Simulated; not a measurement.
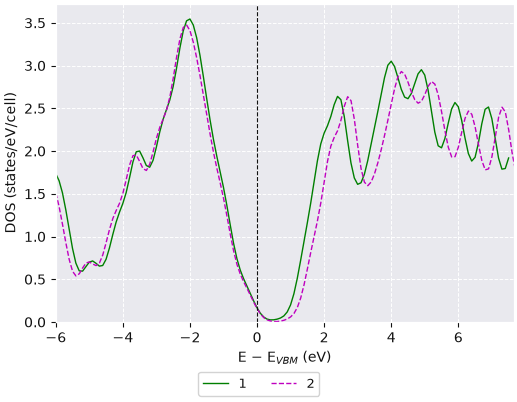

Total densities of states of wurtzite GaAs, space group P6_3mc (No. 186), 4 atoms in the cell (a = 3.994 Å, c = 6.586 Å (hexagonal axes)), by two methods on the same cell. The DOS curves are built from the levels of the k mesh with Gaussians 0.55 eV wide, which also blur the band edges; ripples of that width can come from the mesh. Each is counted from its own valence-band top.

Which curve is which? The methods: revPBE, r2SCAN.

1 is revPBE; 2 is r2SCAN. revPBE gives a gap of 0.56 eV and r2SCAN gives a gap of 0.97 eV.

Settings. revPBE: built-in PAW, no spin polarisation, no spin-orbit coupling, 8×8×4 k mesh, 420 eV cutoff, Fermi-Dirac smearing of 0.05 eV. r2SCAN: built-in PAW, no spin polarisation, no spin-orbit coupling, 8×8×4 k mesh, 500 eV cutoff, Fermi-Dirac smearing of 0.05 eV.

Gaps are the smallest over all k points computed. The cell is at 4 GPa in revPBE and 0 GPa in r2SCAN. Spin-orbit coupling is left out, which matters for As. The PAW data sets were made with another functional. LDA, GGA and most meta-GGA functionals understate gaps. The usual form of GaAs is zincblende.

Wall-clock times with 4 atoms in the input: r2SCAN band structure, 40 s; revPBE band structure, 43 s. They ran on 2 threads of Intel Xeon at 2.5 GHz (Skylake/Cascade Lake). Each time covers all that its run computed. The hosts were shared, so the times are rough. The program was a development build.
